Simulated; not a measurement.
# EuGaGe (P6_3/mmc): the equilibrium volume, part 2 of 2

At what volume is EuGaGe (P6_3/mmc) free of pressure?

DFT PBE, scalar-relativistic, plane waves, PAW. Earlier steps stand in the parts before.

### Step 3. Relaxing cell and atoms

input.yaml reads:

```yaml
crystal:
  lattice:
    - [4.27876733, 0.0, 0.0]
    - [-2.13938366, 3.7055212, 0.0]
    - [0.0, 0.0, 18.10093715]
  atoms:
    - { symbol: Eu, position: [0.0, 0.0, 0.0], spin: 7.46 }
    - { symbol: Eu, position: [0.0, 0.0, 0.5], spin: 7.46 }
    - { symbol: Eu, position: [0.0, 0.0, 0.25], spin: 7.37 }
    - { symbol: Eu, position: [0.0, 0.0, 0.75], spin: 7.37 }
    - { symbol: Ga, position: [0.6666666667, 0.3333333333, 0.14673] }
    - { symbol: Ga, position: [0.3333333333, 0.6666666667, 0.64673] }
    - { symbol: Ga, position: [0.6666666667, 0.3333333333, 0.35327] }
    - { symbol: Ga, position: [0.3333333333, 0.6666666667, 0.85327] }
    - { symbol: Ge, position: [0.3333333333, 0.6666666667, 0.11419] }
    - { symbol: Ge, position: [0.6666666667, 0.3333333333, 0.61419] }
    - { symbol: Ge, position: [0.3333333333, 0.6666666667, 0.38581] }
    - { symbol: Ge, position: [0.6666666667, 0.3333333333, 0.88581] }
basis:
  ecutwfc: 420
kpoints:
  mp_grid: { grid: [9, 9, 2] }
hamiltonian:
  xc: pbe
scf:
  occupations: { method: gaussian, width: 0.05 }
  lower_state_search: "off"
output:
  forces: true
  stress: true
  eigenvalues: true
  populations: true
  hubbard: { sites: [{ species: Eu, l: f }] }
magnetization:
  spin_polarized: true
relax:
  adjacent_minimum: "off"
  f_tol: 0.005
  max_steps: 80
  cell: { stress_tol: 0.05 }
```

On the command line:

```
> dft run input.yaml --threads 8 --pin off --max-ram 14336MiB --backend cpu --events-out ev --progress --plain --runs-dir out
```

Output:

```text
Warning: RAYON_NUM_THREADS=8 ignored (pool sized by the plan → 8); use --threads N
Eu: projections on atomic orbitals take those of the free atom [Kr 4d10] 4f7 5s2 5p6 5d0 6s2, of charge +0.00 (hamiltonian.pseudopotentials.projection_atoms); the dataset's partial waves leave at most 1.0e-3 of an orbital's norm unspanned inside its sphere
Engine: dft, aarch64-unknown-linux-gnu
Pseudopotentials: kind: paw
Pseudopotential: Eu, paw, valence charge 17, recommended cutoff 420 eV (normal), Eu.paw
Pseudopotential: Ga, paw, valence charge 13, recommended cutoff 420 eV (normal), Ga.paw
Pseudopotential: Ge, paw, valence charge 14, recommended cutoff 420 eV (normal), Ge.paw
Functional definition: PBE
  parameter kappa = 0.804
  parameter beta = 0.06672455060314922
  exchange = pbe_x(kappa = kappa, mu = beta*pi^2/3)
  correlation = pbe_c(beta = beta)
Crystal: 12 atoms, lattice volume = 286.991 Å³
Basis set: ecut = 420 eV, 5599 PW (Γ), exchange–correlation on 60×60×250 points (8 copies of the dense FFT grid, shifted against one another)
Bands: 124, of which v1, the nominal top of the filled ones, is band 88 counted from 1 (87 counted from 0)
Symmetry: 24 space group operations
Space group: P63/mmc (ITA 194), of the structure as read, at distance tolerance 6.6e-5 Å
Magnetic group: BNS 194.263 (UNI 1493), of the structure as read, at distance tolerance 6.6e-5 Å
k-points: 24 of 162
Non-local potential: Eu, projectors of the file, l = 0: 3, l = 1: 2, l = 2: 2, l = 3: 3
Non-local potential: Ga, projectors of the file, l = 0: 2, l = 1: 2, l = 2: 3, l = 3: 1
Non-local potential: Ge, projectors of the file, l = 0: 2, l = 1: 2, l = 2: 3, l = 3: 1
PAW form: soft (Blöchl's): semilocal exchange-correlation on the pseudo side does not see the compensation charge
PAW one-centre angular grid: Eu, 590 points (default); XC on 64 Gauss nodes
PAW one-centre angular grid: Ga, 590 points (default); XC on 64 Gauss nodes
PAW one-centre angular grid: Ge, 590 points (default); XC on 64 Gauss nodes
Initial density: superposition of atomic densities (chi_scale 0.1, normalization cell)
Starting moments: Σ|m| = 29.66 μB on 4 of 12 sites
Initial wavefunctions: pseudopotential atomic-orbital guess
Functional: x = pbe(κ = 0.804, μ = 0.2195149727645171), c = pbe(β = 0.06672455060314922)
SCF iter   1: F=—  HF=-67377.306072 eV  |F-HF|=—  |Δ(HF+E_count)|=         —  Δρ=2.30e-1 (↑2.30e-1 ↓1.74e-1)  dr2=1.11e1  dr2_m=1.06e2  M=29.475 μB ∫|m|=30.070 μB  β_m=1.00  ethr=3.10e-3  ⟨swp⟩=6.0  Hψ=21617  notcnv=0  defer=105
preconditioner: auto → Resta (q_TF=auto, 2.515 Å⁻¹)  ε∞=4.4  [insulator: Δε(μ)=0.060 eV  Ē_g=15.429 eV  σ=0.050 eV  W_gap=0.58  n_scr=80 (ndim 8)  ℏωp=28.4 eV  f_vac=0.000  D(μ)=1.97/eV (n_scr^D=6)  ε∞_Penn≈4.4]
spin=Collinear: Resta preconditioning applied to the charge; magnetization (m = ρ↑ − ρ↓) channel mixes plain (no charge-response kernel on spin).
SCF iter   2: F=—  HF=-67352.418932 eV  |F-HF|=—  |Δ(HF+E_count)|=    2.49e1  Δρ=2.02e-2 (↑1.97e-2 ↓2.02e-2)  dr2=1.11e0  dr2_m=7.38e-1  M=28.111 μB ∫|m|=28.535 μB  β_m=0.30  ethr=3.10e-3  ⟨swp⟩=3.5  Hψ=15195  notcnv=0  defer=767
preconditioner: auto → Kerker (q_TF=auto, 2.515 Å⁻¹)  [metal: Δε(μ)=0.002 eV  Ē_g=16.039 eV  σ=0.050 eV  W_gap=0.03  n_scr=80 (ndim 8)  ℏωp=28.4 eV  f_vac=0.000  D(μ)=6.01/eV (n_scr^D=40)]
spin=Collinear: Kerker preconditioning applied to the charge; magnetization (m = ρ↑ − ρ↓) channel mixes plain (no charge-response kernel on spin).
SCF iter   3: F=—  HF=-67370.204839 eV  |F-HF|=—  |Δ(HF+E_count)|=    1.78e1  Δρ=2.65e-2 (↑2.65e-2 ↓9.99e-3)  dr2=1.72e0  dr2_m=6.59e-1  M=28.315 μB ∫|m|=28.759 μB  β_m=1.00  ethr=6.29e-4  ⟨swp⟩=4.1  Hψ=14754  notcnv=0  defer=784
SCF iter   4: F=—  HF=-67375.459327 eV  |F-HF|=—  |Δ(HF+E_count)|=    5.25e0  Δρ=3.71e-2 (↑3.71e-2 ↓4.36e-3)  dr2=4.75e0  dr2_m=9.50e-1  M=27.163 μB ∫|m|=27.459 μB  β_m=0.30  ethr=6.29e-4  ⟨swp⟩=4.7  Hψ=14981  notcnv=0  defer=780
SCF iter   5: F=—  HF=-67380.852244 eV  |F-HF|=—  |Δ(HF+E_count)|=    5.39e0  Δρ=3.84e-2 (↑3.84e-2 ↓3.62e-3)  dr2=5.01e0  dr2_m=1.01e0  M=27.275 μB ∫|m|=27.568 μB  β_m=0.30  ethr=6.29e-4  ⟨swp⟩=4.0  Hψ=15104  notcnv=0  defer=804
SCF iter   6: F=—  HF=-67383.862384 eV  |F-HF|=—  |Δ(HF+E_count)|=    3.01e0  Δρ=3.30e-2 (↑3.30e-2 ↓3.89e-3)  dr2=2.87e0  dr2_m=7.20e-1  M=28.371 μB ∫|m|=28.766 μB  β_m=1.00  ethr=6.29e-4  ⟨swp⟩=4.8  Hψ=14922  notcnv=0  defer=790
SCF iter   7: F=—  HF=-67384.523532 eV  |F-HF|=—  |Δ(HF+E_count)|=   6.61e-1  Δρ=1.17e-2 (↑1.17e-2 ↓3.23e-3)  dr2=4.68e-1  dr2_m=6.91e-2  M=28.154 μB ∫|m|=28.460 μB  β_m=1.00  ethr=6.29e-4  ⟨swp⟩=3.7  Hψ=13645  notcnv=0  defer=777
SCF iter   8: F=—  HF=-67385.052994 eV  |F-HF|=—  |Δ(HF+E_count)|=   5.29e-1  Δρ=9.91e-3 (↑9.91e-3 ↓1.49e-3)  dr2=3.65e-1  dr2_m=7.10e-2  M=27.827 μB ∫|m|=28.091 μB  β_m=0.30  ethr=2.66e-4  ⟨swp⟩=4.1  Hψ=11807  notcnv=0  defer=779
Mixer restart at iter 8: flushing history
spin-set hold released at iteration 8 (site moments contracting): the magnetisation degrees of freedom join the quasi-Newton model from the next iteration; the mixer history was flushed
SCF iter   9: F=—  HF=-67385.281515 eV  |F-HF|=—  |Δ(HF+E_count)|=   2.29e-1  Δρ=1.36e-2 (↑1.36e-2 ↓1.42e-3)  dr2=6.51e-1  dr2_m=1.25e-1  M=27.986 μB ∫|m|=28.277 μB  β_m=0.26  ethr=2.07e-4  ⟨swp⟩=4.0  Hψ=13464  notcnv=0  defer=802
SCF iter  10: F=—  HF=-67385.286313 eV  |F-HF|=—  |Δ(HF+E_count)|=   4.80e-3  Δρ=4.69e-3 (↑4.69e-3 ↓1.29e-3)  dr2=9.73e-2  dr2_m=1.29e-2  M=27.997 μB ∫|m|=28.275 μB  β_m=0.21  ethr=2.07e-4  ⟨swp⟩=4.1  Hψ=11819  notcnv=0  defer=772
SCF iter  11: F=—  HF=-67385.354680 eV  |F-HF|=—  |Δ(HF+E_count)|=   6.84e-2  Δρ=4.27e-3 (↑4.27e-3 ↓1.06e-3)  dr2=3.45e-2  dr2_m=1.78e-2  M=27.878 μB ∫|m|=28.147 μB  β_m=0.18  ethr=5.53e-5  ⟨swp⟩=3.8  Hψ=10162  notcnv=0  defer=775
SCF iter  12: F=—  HF=-67385.410941 eV  |F-HF|=—  |Δ(HF+E_count)|=   5.63e-2  Δρ=2.22e-3 (↑2.22e-3 ↓8.07e-4)  dr2=9.86e-3  dr2_m=5.53e-3  M=27.938 μB ∫|m|=28.212 μB  β_m=0.65  ethr=1.96e-5  ⟨swp⟩=2.1  Hψ=9466  notcnv=0  defer=771
SCF iter  13: F=—  HF=-67385.429119 eV  |F-HF|=—  |Δ(HF+E_count)|=   1.82e-2  Δρ=1.05e-3 (↑1.05e-3 ↓2.28e-4)  dr2=2.20e-3  dr2_m=1.02e-3  M=27.969 μB ∫|m|=28.249 μB  β_m=0.82  ethr=5.60e-6  ⟨swp⟩=3.0  Hψ=10632  notcnv=0  defer=773
SCF iter  14: F=—  HF=-67385.429283 eV  |F-HF|=—  |Δ(HF+E_count)|=   1.64e-4  Δρ=5.75e-4 (↑5.75e-4 ↓4.59e-5)  dr2=1.33e-3  dr2_m=2.12e-4  M=27.994 μB ∫|m|=28.279 μB  β_m=0.87  ethr=1.25e-6  ⟨swp⟩=2.1  Hψ=7877  notcnv=0  defer=775
SCF iter  15: F=—  HF=-67385.429237 eV  |F-HF|=—  |Δ(HF+E_count)|=   4.60e-5  Δρ=9.67e-5 (↑9.67e-5 ↓2.78e-5)  dr2=3.75e-5  dr2_m=5.55e-6  M=27.998 μB ∫|m|=28.284 μB  β_m=0.87  ethr=7.57e-7  ⟨swp⟩=1.1  Hψ=5224  notcnv=0  defer=775
SCF iter  16: F=—  HF=-67385.428844 eV  |F-HF|=—  |Δ(HF+E_count)|=   3.93e-4  Δρ=8.13e-5 (↑8.13e-5 ↓1.83e-5)  dr2=2.76e-5  dr2_m=4.12e-6  M=27.998 μB ∫|m|=28.284 μB  β_m=0.77  ethr=2.13e-8  ⟨swp⟩=2.4  Hψ=10322  notcnv=0  defer=781
SCF iter  17: F=—  HF=-67385.428842 eV  |F-HF|=—  |Δ(HF+E_count)|=   2.17e-6  Δρ=3.14e-5 (↑3.14e-5 ↓6.99e-6)  dr2=4.29e-6  dr2_m=6.67e-7  M=27.998 μB ∫|m|=28.285 μB  β_m=0.82  ethr=1.57e-8  ⟨swp⟩=2.0  Hψ=6239  notcnv=0  defer=781
SCF iter  18: F=—  HF=-67385.428842 eV  |F-HF|=—  |Δ(HF+E_count)|=   5.82e-8  Δρ=2.16e-5 (↑2.16e-5 ↓2.80e-6)  dr2=1.60e-6  dr2_m=3.16e-7  M=27.998 μB ∫|m|=28.286 μB  β_m=0.75  ethr=2.44e-9  ⟨swp⟩=2.6  Hψ=8876  notcnv=0  defer=781
SCF iter  19: F=—  HF=-67385.428842 eV  |F-HF|=—  |Δ(HF+E_count)|=   5.82e-8  Δρ=1.89e-5 (↑1.89e-5 ↓1.04e-6)  dr2=1.31e-6  dr2_m=2.30e-7  M=27.998 μB ∫|m|=28.285 μB  β_m=0.87  ethr=9.09e-10  ⟨swp⟩=1.9  Hψ=7328  notcnv=0  defer=781
iter 20 did not close the SCF: its close was put off until two iterations running show no level that it waits for move by more than its bar (scf_convergence_deferred on its scf_iter line)
SCF iter  20: F=-67385.428842 eV  HF=-67385.428842 eV  |F-HF|=8.95e-8  |Δ(HF+E_count)|=   5.43e-8  Δρ=5.46e-6 (↑5.46e-6 ↓6.04e-7)  dr2=8.55e-8  dr2_m=1.92e-8  M=27.998 μB ∫|m|=28.285 μB  β_m=0.74  ethr=5.68e-11  ⟨swp⟩=11.0  Hψ=29851  notcnv=0
iter 21 did not close the SCF: its close was put off until two iterations running show no level that it waits for move by more than its bar (scf_convergence_deferred on its scf_iter line)
SCF iter  21: F=-67385.428842 eV  HF=-67385.428842 eV  |F-HF|=2.66e-8  |Δ(HF+E_count)|=   6.29e-9  Δρ=2.62e-6 (↑2.62e-6 ↓3.49e-7)  dr2=2.72e-8  dr2_m=4.73e-9  M=27.998 μB ∫|m|=28.285 μB  β_m=0.73  ethr=4.86e-11  ⟨swp⟩=2.5  Hψ=15388  notcnv=0
SCF iter  22: F=-67385.428842 eV  HF=-67385.428842 eV  |F-HF|=9.28e-9  |Δ(HF+E_count)|=  3.49e-10  Δρ=1.58e-6 (↑1.58e-6 ↓1.62e-7)  dr2=9.50e-9  dr2_m=1.69e-9  M=27.998 μB ∫|m|=28.285 μB  ethr=1.55e-11  ⟨swp⟩=1.9  Hψ=12079  notcnv=0
SCF 1 converged in 22 iterations: F = -67385.428842 eV  dr2 = 9.50e-9
relax step   1: F+E_penalty+E_count = -67385.42884223 eV  Δ(F+E_penalty+E_count) = +0.000e0 eV  max|allowed force component| = 1.874e-1 eV/Å  Δτ_max = 0.0000 Å  P = -0.792 GPa  Ω = 286.991 Å³  (22 SCF iters, dr2 threshold 1.00e-7 eV, accepted)
[... 23 lines left out ...]
relax step   2: F+E_penalty+E_count = -67385.47942944 eV  Δ(F+E_penalty+E_count) = -5.059e-2 eV  max|allowed force component| = 3.619e-2 eV/Å  Δτ_max = 0.0576 Å  P = +0.168 GPa  Ω = 280.058 Å³  energy of the carried Pulay correction = +2.553e-3 eV  (13 SCF iters, dr2 threshold 1.20e-6 eV, accepted)
[... 39 lines left out ...]
relax step   4: F+E_penalty+E_count = -67385.48230311 eV  Δ(F+E_penalty+E_count) = -8.926e-4 eV  max|allowed force component| = 7.743e-3 eV/Å  Δτ_max = 0.0184 Å  P = +0.040 GPa  Ω = 280.499 Å³  energy of the carried Pulay correction = +2.389e-3 eV  (14 SCF iters, dr2 threshold 3.84e-8 eV, accepted)
[... 34 lines left out ...]
relax step   6: F+E_penalty+E_count = -67385.47994971 eV  Δ(F+E_penalty+E_count) = +2.328e-3 eV  max|allowed force component| = 1.486e-3 eV/Å  Δτ_max = 0.0000 Å  P = -0.020 GPa  Ω = 280.771 Å³  stress off target by 2.65e-2 GPa  SCF on the basis re-selected at this cell (its energy is not comparable with the rows above)  (9 SCF iters)
[... 1 line left out ...]
SCF converged after 9 iterations
Magnetization: 27.9858 μB (101.9929 up, 74.0071 down)
Absolute magnetization: 28.2892 μB (∫|ρ↑−ρ↓|, with the PAW one-centre terms)
Spin contamination: 0.1000 ħ² per cell (⟨S²⟩ above its minimum at these occupations)
Per-site moments (μB) at R_I (Å): [(6.764247672463748, 1.3019735624003979), (6.764247672463741, 1.3019735624003979), (6.703374596103773, 1.2648370979352348), (6.703374596103774, 1.2648370979352337), (0.009266549408807348, 1.0543415776453444), (0.009266549408807712, 1.0543415776453444), (0.00926654940880801, 1.0543415776453442), (0.009266549408807202, 1.0543415776453444), (-0.021811664942405235, 1.0543415776453444), (-0.02181166494240518, 1.0543415776453444), (-0.021811664942405856, 1.0543415776453442), (-0.021811664942404756, 1.0543415776453444)]
Free energy (F): -67385.479950 eV
Harris-Foulkes:  -67385.479950 eV  (|F-HF|=7.28e-11)
Internal energy: -67385.472351 eV  (E = F + TS)
E sigma→0 (E₀):  -67385.476150 eV
Entropy (-TS):   -0.007599 eV (-0.633 meV/atom)
Fermi energy:    11.068136 eV
--- Per-component energies (eV) ---
  E_band       = -559.556358
  E_kinetic    = 2330.182784
  E_local      = -24130.820543  (includes V_loc(G=0)·N_el)
  E_nonlocal   = 5227.126957
  E_hartree    = 10537.803278
  E_xc         = -1299.750624
  E_vxc        = -1317.513956  (∫ρ·V_xc dr)
  E_paw        = -41560.120835  (= ΣΔE_a)
  E_vpaw       = -3744.140102  (= ΣTr[D̂ρ^β])
  E_aug_tail   = 0.000682  (compensation charges beyond the density's cutoff)
  E_ewald      = -18489.894049
  E_smearing   = -0.007599  (= −TS)
  E_closure    = -0.000000  (closes the sum)
  Σ components = -67385.479950   (vs F -67385.479950, Δ=0.00e0)
--- Forces (eV/Å), atoms counted from 1 ---
  atom   1  Eu    -0.00000000     0.00000000    -0.00000000
  atom   2  Eu     0.00000000     0.00000000    -0.00000000
  atom   3  Eu    -0.00000000    -0.00000000     0.00000000
  atom   4  Eu     0.00000000     0.00000000    -0.00000000
  atom   5  Ga    -0.00000000     0.00000000     0.00148647
  atom   6  Ga     0.00000000    -0.00000000     0.00148647
  atom   7  Ga    -0.00000000     0.00000000    -0.00148647
  atom   8  Ga     0.00000000    -0.00000000    -0.00148647
  atom   9  Ge     0.00000000    -0.00000000     0.00128818
  atom  10  Ge    -0.00000000     0.00000000     0.00128818
  atom  11  Ge     0.00000000    -0.00000000    -0.00128818
  atom  12  Ge    -0.00000000     0.00000000    -0.00128818
  max |Σ_I F_I| component: 2.08e-17 eV/Å
--- Stress (GPa, compression-positive) ---
       -0.026539       0.000000      -0.000000
        0.000000      -0.026539      -0.000000
       -0.000000      -0.000000      -0.006682
  P = ⅓ Tr σ = -0.0199 GPa (-0.199 kbar)
--- Band table (eV; the first three rows and the last of 48) ---
[... 4 lines left out ...]
--- Relaxed structure (5 steps of the walk, 5 accepted, 1 SCFs on fresh bases) ---
  F+E_penalty+E_count = -67385.47994971 eV   max|allowed force component| = 1.486e-3 eV/Å   (the final SCF, on the basis selected at the relaxed cell)
  cell:  # Å, volume = 280.7709 Å³
    - [4.284795027823764, -2.8908182047191754e-9, 1.2294701807395394e-27]
    - [-2.14239751140836, 3.7107413455500384, -1.5781750240147975e-18]
    - [3.135816317652953e-32, -7.709157592268192e-18, 17.658809998482457]
  atoms:
    - { symbol: Eu, position: [-2.6767086693403105e-34, -9.148003921513205e-35, -4.567189807187397e-20] }
    - { symbol: Eu, position: [3.851859888774472e-34, 1.925929944387236e-34, 0.5] }
    - { symbol: Eu, position: [-5.3926038442842604e-33, -2.6000054249227684e-33, 0.25] }
    - { symbol: Eu, position: [5.007417855406813e-33, 2.1185229388259594e-33, 0.7499999999999999] }
    - { symbol: Ga, position: [0.6666666666666665, 0.33333333333333337, 0.14740621237245277] }
    - { symbol: Ga, position: [0.33333333333333337, 0.6666666666666667, 0.6474062123724529] }
    - { symbol: Ga, position: [0.6666666666666665, 0.33333333333333337, 0.35259378762754723] }
    - { symbol: Ga, position: [0.33333333333333337, 0.6666666666666667, 0.8525937876275471] }
    - { symbol: Ge, position: [0.33333333333333337, 0.6666666666666667, 0.1110043708360869] }
    - { symbol: Ge, position: [0.6666666666666665, 0.33333333333333337, 0.6110043708360869] }
    - { symbol: Ge, position: [0.33333333333333337, 0.6666666666666667, 0.388995629163913] }
    - { symbol: Ge, position: [0.6666666666666665, 0.33333333333333337, 0.8889956291639131] }
--- Löwdin populations: 12 sites ---
  site symbol       q [e]    m [muB]
     0     Eu     16.7789     7.0438
     1     Eu     16.7789     7.0438
     2     Eu     16.8392     6.9611
     3     Eu     16.8392     6.9611
     4     Ga     13.1239     0.0303
     5     Ga     13.1239     0.0303
     6     Ga     13.1239     0.0303
     7     Ga     13.1239     0.0303
     8     Ge     14.0312    -0.0438
     9     Ge     14.0312    -0.0438
    10     Ge     14.0312    -0.0438
    11     Ge     14.0312    -0.0438
  spilling = 0.000815 (of n_electrons = 176.000000)
--- Occupation matrices: 4 shells (Löwdin-built; ε = 2.00e-2, provisional) ---
  Eu0 f_4F: site group D3d (-3m)
  Eu0 f_4F up     Tr n = 6.8011  λ = 0.953 0.965 0.965 0.968 0.981 0.981 0.987  [7× z3 0.14 Eu(0.57)]
  Eu0 f_4F dn     Tr n = 0.0263  λ = 0.001 0.002 0.003 0.003 0.006 0.006 0.006  [7× z3 0.14 Eu(0.57)]
  Eu1 f_4F: site group D3d (-3m)
  Eu1 f_4F up     Tr n = 6.8011  λ = 0.953 0.965 0.965 0.968 0.981 0.981 0.987  [7× z3 0.14 Eu(0.57)]
  Eu1 f_4F dn     Tr n = 0.0263  λ = 0.001 0.002 0.003 0.003 0.006 0.006 0.006  [7× z3 0.14 Eu(0.57)]
  Eu2 f_4F: site group D3h (-6m2)
  Eu2 f_4F up     Tr n = 6.7716  λ = 0.942 0.942 0.964 0.969 0.983 0.983 0.988  [2× z(x2-y2) 0.50 E''(1.00) | 5× z3 0.20 E'(0.40)]
  Eu2 f_4F dn     Tr n = 0.0283  λ = 0.002 0.003 0.004 0.004 0.005 0.005 0.005  [7× z3 0.14 E''(0.29)]
  Eu3 f_4F: site group D3h (-6m2)
  Eu3 f_4F up     Tr n = 6.7716  λ = 0.942 0.942 0.964 0.969 0.983 0.983 0.988  [2× z(x2-y2) 0.50 E''(1.00) | 5× z3 0.20 E'(0.40)]
  Eu3 f_4F dn     Tr n = 0.0283  λ = 0.002 0.003 0.004 0.004 0.005 0.005 0.005  [7× z3 0.14 E''(0.29)]
  Tr n, λ and their labels are of the run-group-symmetrised matrices; stabiliser: 24 of 48 elements of G0×{1,Θ} (closed), max defect 7.6e-15 at τ = 4.2e-3
```

Wall time 2.5 min (8 threads of Arm Neoverse V1, shared host); peak memory 2.5 GiB.

How the relaxation went:

| step | energy from step 1 (meV/atom) | largest force component (eV/Å) | pressure (GPa) | volume (Å³/atom) |
| --- | --- | --- | --- | --- |
| 1 | 0.0 | 0.187 | -0.79 | 23.916 |
| 2 | -4.2 | 0.036 | 0.17 | 23.338 |
| 3 | -4.4 | 0.025 | 0.07 | 23.371 |
| 4 | -4.5 | 0.008 | 0.04 | 23.375 |
| 5 | -4.5 | 0.001 | -0.02 | 23.398 |
| 6 | -4.3 | 0.001 | -0.02 | 23.398 |

Step 1 is the start. Step 6 repeats the geometry before it on a plane-wave basis chosen anew for the final cell, which shifts the energy by +0.2 meV/atom.

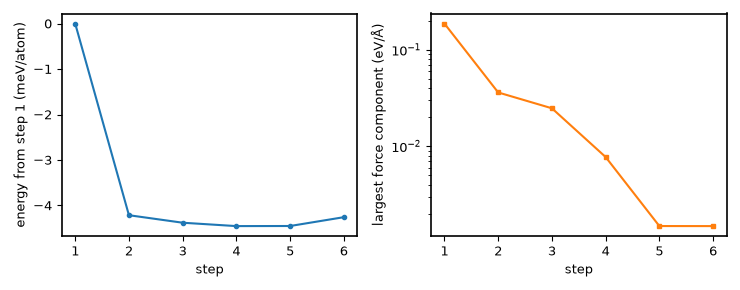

Energy (left) and largest force (right) by step.

This gives: volume 23.398 Å³/atom, pressure -0.02 GPa, a metal on this mesh, spin moments in the atoms' spheres Eu 6.76, 6.70 μB.

### Step 4. The cell, before and after

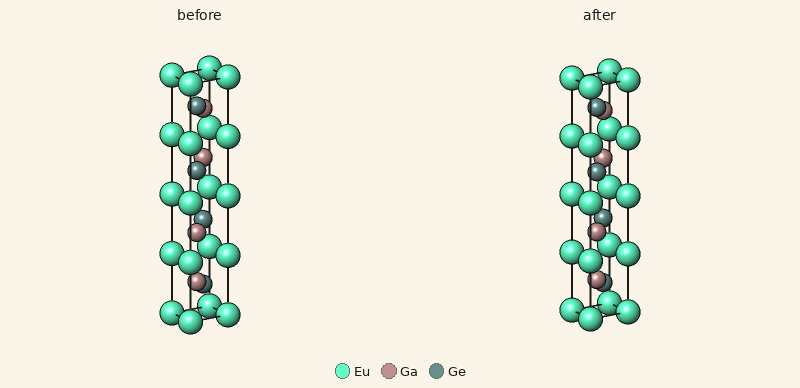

Before and after, drawn at the same scale.

The cell before and after:

| cell as typed | before | after | change |
| --- | --- | --- | --- |
| a (Å) | 4.279 | 4.285 | +0.1 % |
| b (Å) | 4.279 | 4.285 | +0.1 % |
| c (Å) | 18.101 | 17.659 | -2.4 % |
| volume (Å³/atom) | 23.916 | 23.398 | -2.2 % |
| shortest distance (Å) | 2.540 | 2.556 | +0.6 % |
| space group | P6_3/mmc | P6_3/mmc | same |

### Step 5. Results

The summary covers parts 1 to 2. Changes of volume or cell count from the first structure of part 1.

| quantity | value |
| --- | --- |
| volume | 23.398 Å³/atom |
| pressure | -0.02 GPa |
| conventional cell | a = 4.285 Å, b = 4.285 Å, c = 17.659 Å, α = 90.00°, β = 90.00°, γ = 120.00° |
| gap on the mesh | none (metal) |
| spin moments in spheres | Eu 6.76, 6.70 μB |

**Reading.** From the first run shown, the volume went from 23.92 to 23.40 Å³/atom (-2.2 %) in 2 runs, where the pressure is zero within 0.02 GPa. No U acts on the 4f shell, so its levels can lie too near the Fermi level. Spin–orbit coupling is left out, though the cell holds Eu; it splits the 4f levels.
